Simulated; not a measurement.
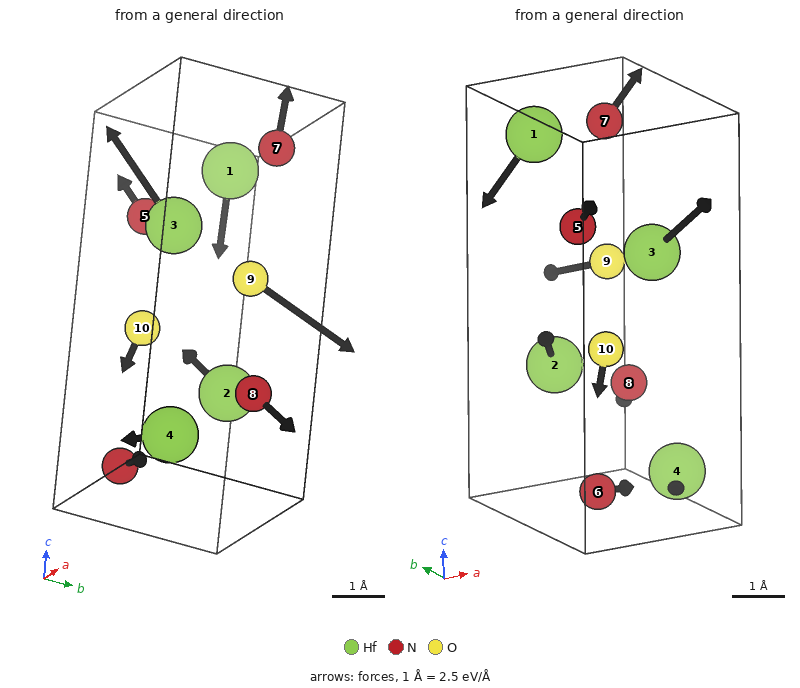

The image is a spheres-only drawing of a crystal, viewed from two general directions. One simulation cell is framed, with atoms on its boundary repeated. The arrows are the computed forces on the atoms.

System: Hf₂N₂O. All computed values are from DFT r2SCAN, scalar-relativistic, plane waves, PAW. Settings: a plane-wave cutoff of 500 eV, k-grid 8×8×4, Gaussian smearing of 0.05 eV, no spin polarisation.

### Is this an equilibrium geometry?

No. The atoms still feel forces of up to about 5.4 eV/Å, far above a usual threshold of 0.01 to 0.03 eV/Å.

### Where does the largest force act?

O9, about 5.4 eV/Å.

It goes back to a structure listed in the Materials Project. The cell was then strained or its atoms displaced on purpose. It was run through an electronic-structure code as a DFT input.

Time and hardware: the r2SCAN single point behind this (10 atoms in its input) needed 75 s of wall time on 2 threads of Intel Xeon 6975P-C (Granite Rapids), with a peak memory of 1.5 GiB. The host was shared with other jobs. The program was a development build.
